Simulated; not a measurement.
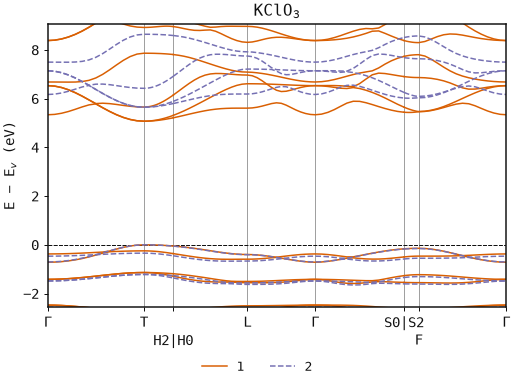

Band structures of KClO3, space group R3m, 5 atoms in the cell, by two methods on the same cell. Each is counted from its own valence-band top.

### Which curve is which? The methods: LDA, r2SCAN.

1 is LDA; 2 is r2SCAN. LDA gives a gap of 5.08 eV along the path and r2SCAN gives a gap of 5.65 eV along the path.

Settings. LDA: DFT LDA, scalar-relativistic, plane waves, PAW, no spin polarisation, 6×6×6 k mesh, 420 eV cutoff. r2SCAN: DFT r2SCAN, scalar-relativistic, plane waves, PAW, no spin polarisation, 6×6×6 k mesh, 500 eV cutoff, Gaussian smearing of 0.02 eV.

The atoms aren't at rest in this cell (largest force 0.7 eV/Å), so the relaxed material can differ.

Time and hardware: of two timed runs behind this (inputs of 5 atoms), the shorter took 49 s of wall time and the longer 62 s, on one thread of Intel Xeon 6975P-C (Granite Rapids). The hosts were shared with other jobs. The program was a development build.
